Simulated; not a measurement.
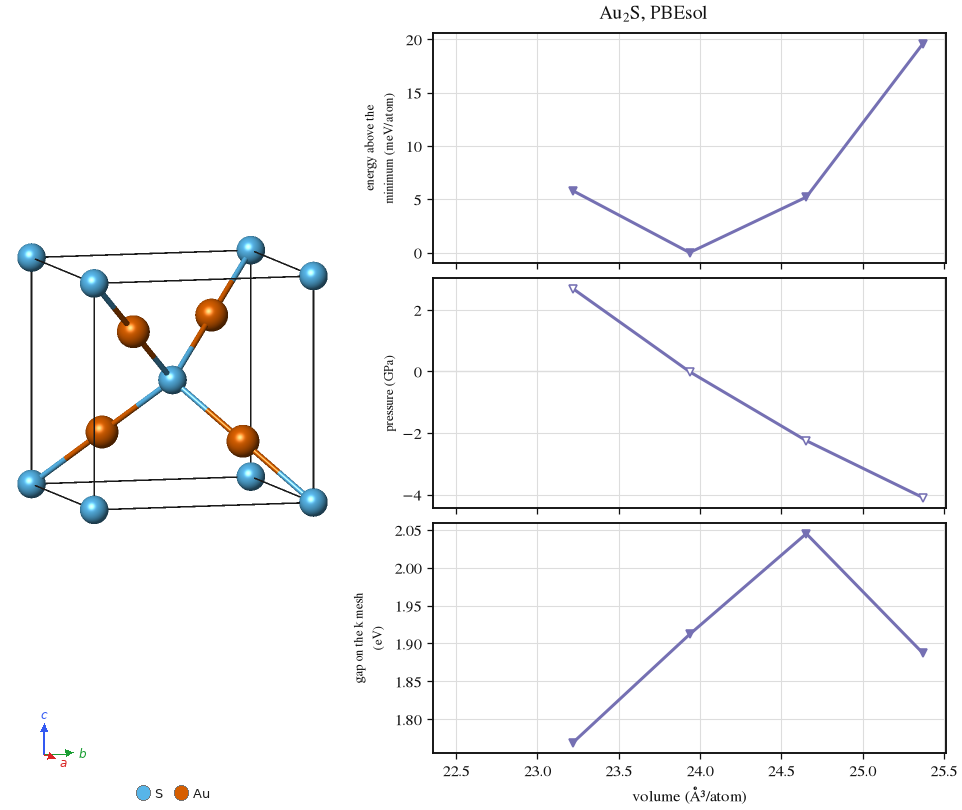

The plot gives the computed energy above the minimum, pressure and gap on the k mesh against volume for Au₂S, space group Pn-3m (No. 224). The conventional cell is drawn beside the plot.

Structure:
```cif
data_structure
_symmetry_space_group_name_H-M 'P 1'
_symmetry_Int_Tables_number 1
_cell_length_a 5.2368
_cell_length_b 5.2368
_cell_length_c 5.2368
_cell_angle_alpha 90.000
_cell_angle_beta 90.000
_cell_angle_gamma 90.000
_cell_volume 143.61
loop_
_atom_site_label
_atom_site_type_symbol
_atom_site_fract_x
_atom_site_fract_y
_atom_site_fract_z
_atom_site_occupancy
S1 S 0.00000 0.00000 0.00000 1
S2 S 0.50000 0.50000 0.50000 1
Au1 Au 0.25000 0.25000 0.25000 1
Au2 Au 0.25000 0.75000 0.75000 1
Au3 Au 0.75000 0.75000 0.25000 1
Au4 Au 0.75000 0.25000 0.75000 1
```

Calculation: third-order Birch-Murnaghan fit to density functional energies at scaled volumes of the given relaxed cell, shape and atoms relaxed at each volume (as far as symmetry leaves them free); energies count from the fitted minimum; plane waves with PAW datasets, Γ-centred k mesh. Level: PBEsol, no spin polarisation.

```tsv
setting	value
wave cutoff	420 eV
k mesh	6×6×6
occupations	Gaussian
smearing width	0.02 eV
```

The point at volume 22.499 Å³/atom is left out of the plot. What does the calculation give there?

| volume (Å³/atom) | energy above the minimum (meV/atom) | pressure (GPa) | gap on the k mesh (eV) |
| --- | --- | --- | --- |
| 22.499 | 24.9 | 5.93 | 1.617 |

Wall-clock times with 6 atoms in the input, where recorded: PBEsol single point (4 runs), 6.4 to 8.6 s each; PBEsol cell relaxation, 24 s. They ran on one thread of Arm Neoverse V2. Launch command: `dft run input.yaml --threads 1 --pin off --max-ram 2560MiB --backend cpu --events-out ev --progress --plain --runs-dir out`. Each time covers all that its run computed. The hosts were shared, so the times are rough. The program was a development build.
